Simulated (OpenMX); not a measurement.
**Energy of AuTe$_{2}$ along an even scaling of the cell**

System: AuTe$_{2}$ (C2/m, 3 atoms in the cell).
Method: Kohn-Sham DFT of a periodic cell, PBE, OpenMX 2013 PBE set, no spin polarisation (OpenMX 3.8.5).

The 7 runs differ only in the geometry, by an even scaling of the cell at fixed fractional positions. The structure derives from an entry of the Crystallography Open Database.

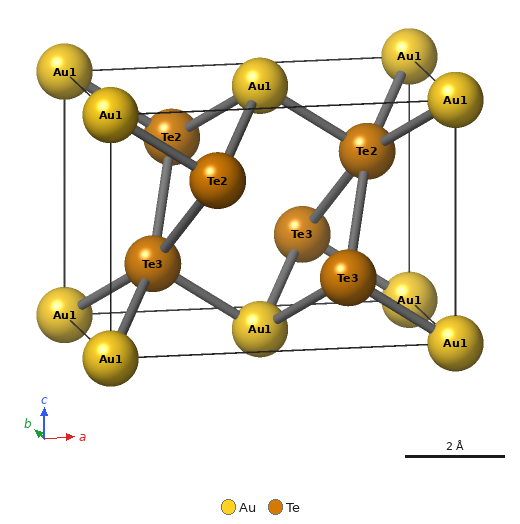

Figure 1. The structure of run 4 (ball-and-stick view of the cell 2 times as large as that of the calculation, set on its symmetry axes, seen slightly off an axis; atoms are numbered from 1 in the order of the input). An atom can appear more than once, as a periodic image.

## Input of run 4
```
System.CurrrentDirectory             ./
System.Name                          Te2Au
DATA.PATH                            ./DFT_DATA13
level.of.stdout                      1
level.of.fileout                     1
Species.Number                       2
<Definition.of.Atomic.Species
  Au  Au7.0-s3p2d2f1         Au_PBE13
  Te  Te7.0-s3p2d2f1         Te_PBE13
Definition.of.Atomic.Species>

Atoms.Number                         3
Atoms.SpeciesAndCoordinates.Unit     FRAC
<Atoms.SpeciesAndCoordinates
    1  Au    0.0000000000    0.0000000000    0.0000000000   8.500  8.500
    2  Te    0.3106500000    0.3106500000    0.7116700000   8.000  8.000
    3  Te    0.6893500000    0.6893500000    0.2883300000   8.000  8.000
Atoms.SpeciesAndCoordinates>

Atoms.UnitVectors.Unit               Ang
<Atoms.UnitVectors
     3.5973500000   -2.2073000000    0.0000000000
     3.5973500000    2.2073000000    0.0000000000
    -0.0033627501    0.0000000000    5.0702988849
Atoms.UnitVectors>

scf.XcType                           GGA-PBE
scf.SpinPolarization                 off
scf.ElectronicTemperature            580.226
scf.energycutoff                     500.0
scf.maxIter                          100
scf.EigenvalueSolver                 band
scf.Kgrid                            7 7 5
scf.Mixing.Type                      rmm-diisk
scf.Init.Mixing.Weight               0.05
scf.Min.Mixing.Weight                0.001
scf.Max.Mixing.Weight                0.3
scf.Mixing.History                   25
scf.Mixing.StartPulay                8
scf.criterion                        1.0e-8
scf.stress.tensor                    on
MD.Type                              nomd
```

Command:
```bash
openmx Te2Au.dat -nt 1 > Te2Au.std
```

Run 2 has the same physical settings and fractional positions; its lattice vectors (Å) are:
```
   3.548731   -2.177468    0.000000
   3.548731    2.177468    0.000000
  -0.003317    0.000000    5.001773
```

## Results, with one run withheld

| run | volume per atom (Å³) | free energy per atom, from the lowest run given (meV) |
| --- | --- | --- |
| 1 | 25.230 | 76.60 |
| 2 | 25.767 | ? |
| 3 | 26.303 | 28.30 |
| 4 | 26.840 | 13.67 |
| 5 | 27.377 | 4.49 |
| 6 | 27.914 | 0.08 |
| 7 | 28.451 | 0.00 |

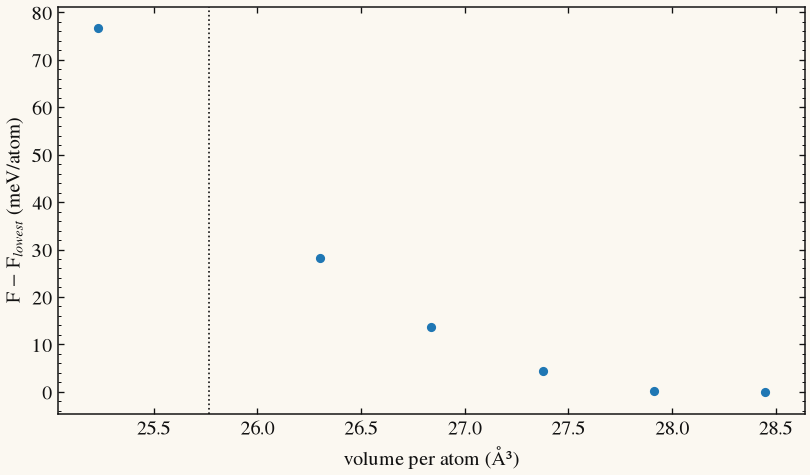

Figure 2. Free energy per atom of the runs given; the dotted line marks run 2.

Fit the runs given and predict run 2.

A cubic polynomial in V^(−2/3) (the Birch–Murnaghan form), fitted to the 6 runs given, misses them by at most 0.02 meV per atom. With x = V^(−2/3) − 0.11115 Å⁻², it reads F = 10.666 + 7024.5 x + 1.1278e+06 x² + 6.0073e+06 x³ (meV per atom). At run 2 it gives 48.99 meV per atom, and the run itself gives 49.06. The fit has its minimum at 28.193 Å³ per atom, where V d²F/dV² gives 63 GPa. Cell shape and fractional positions are held, so this is the stiffness under even scaling; the relaxed bulk modulus wasn't computed.

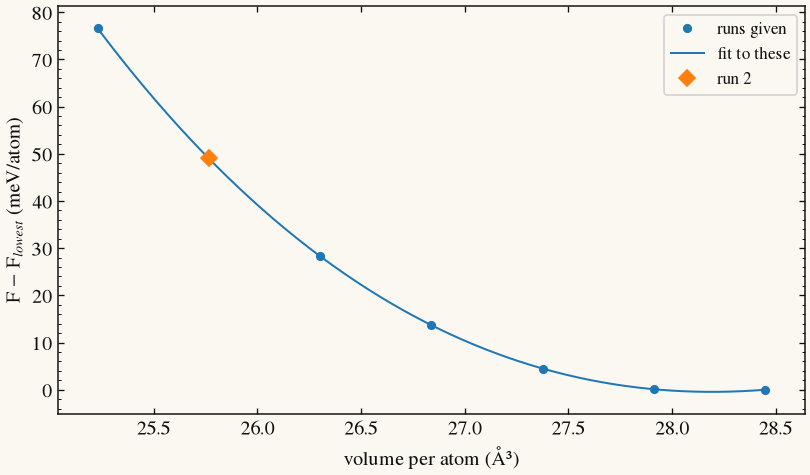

Figure 3. The fit and the withheld run.

## Some lines of the output (run 2)
```
[...]
  Cell_Volume =    521.645366742229 (Bohr^3)
        Total energy (Hartree) at MD = 1
   kloop=0
   kloop=1
   kloop=122
```

Notes: Points of doubt noted for this run: few d functions beyond semicore. Spin–orbit coupling is left out, which matters for Au. With a small basis of atomic orbitals these values can differ much from converged plane-wave results.

Run times: 7 timed runs behind this (PBE single point; inputs of 3 atoms) took 5.1 to 7.1 min of wall time each (median 5.9 min), on one thread of Intel Xeon at 2.7 GHz. The hosts were shared, so the times are rough.
